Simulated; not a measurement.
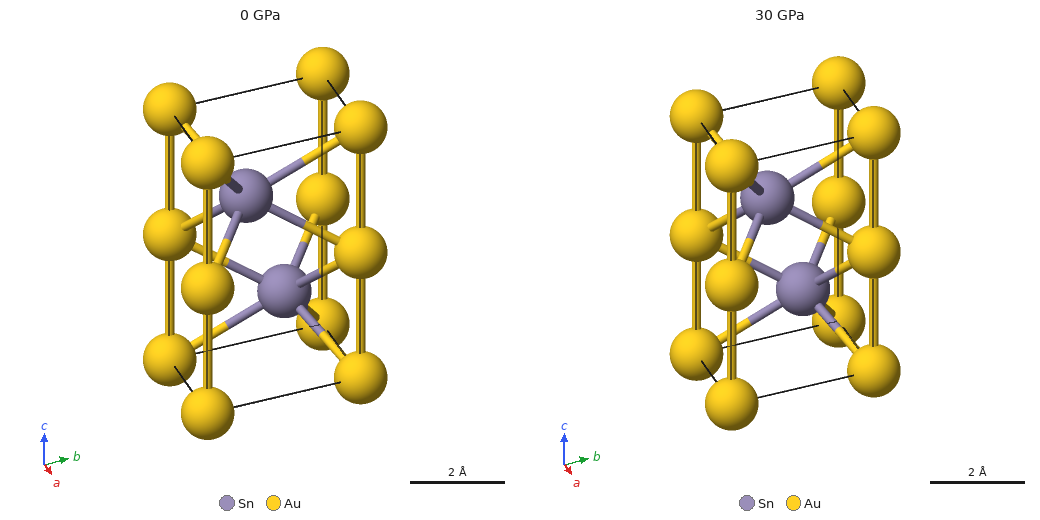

SnAu, nickel arsenide (NiAs) type, space group P6₃/mmc (No. 194), relaxed (cell and atoms) under a series of hydrostatic pressures; the conventional cell is drawn at the lowest and the highest, to one scale (sticks follow a distance rule). The start was a structure as deposited in the Crystallography Open Database.

Alike in all runs: unnamed code; functional PBEsol; potentials built-in PAW; cutoff 420 eV; k mesh 7 × 7 × 5 on the run's cell of 4 atoms; occupations fermi-dirac, width 0.05 eV; no spin polarisation; no spin-orbit coupling.

| pressure (GPa) | volume (Å³/atom) | a (Å) | c (Å) |
| --- | --- | --- | --- |
| 0.0 | 22.580 | 4.329 | 5.564 |
| 2.0 | 22.080 | 4.292 | 5.535 |
| 5.0 | 21.456 | 4.247 | 5.496 |
| 10.0 | 20.626 | 4.185 | 5.439 |
| 20.0 | ? | ? | ? |
| 30.0 | 18.508 | 4.021 | 5.288 |

What equation of state do the given rows imply, and what volume does it predict for the missing row?

The fit gives V0 = 22.57 Å³/atom, B0 = 85 GPa and B0′ = 5.8, which puts the volume at 20.0 GPa at 19.40 Å³/atom. The run gave volume 19.413 Å³/atom; a 4.092 Å; c 5.355 Å.

Which axis yields most up to 30 GPa?

The a axis: a −7.1 %, c −5.0 %, against −18.0 % in volume.

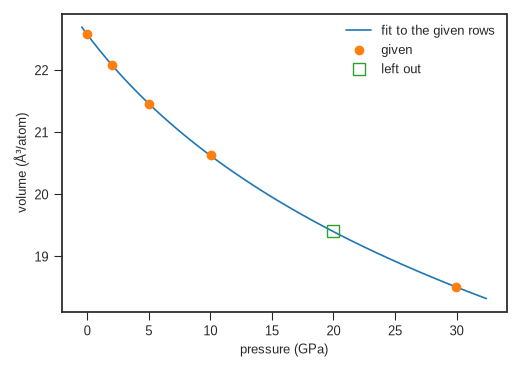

Volume against pressure, with the fit. The structure was kept in its own symmetry, so a change to another phase within this range wouldn't be seen.

Caveat: the plane-wave basis is chosen anew once the cell has moved, so the energies of steps on either side of that aren't comparable; spin-orbit coupling is left out, which matters for Au, if less for volumes and forces than for levels.

Time and hardware: 6 timed runs behind this (PBEsol cell relaxation; inputs of 4 atoms) took 29 to 43 s of wall time each (median 32 s), on 2 threads of Intel Xeon at 2.5 GHz (Skylake/Cascade Lake). Launch command: `dft run input.yaml --threads 2 --pin off --max-ram 5632MiB --backend cpu --events-out ev --progress --plain --runs-dir out`. The hosts were shared, so the times are rough. The program was a development build.
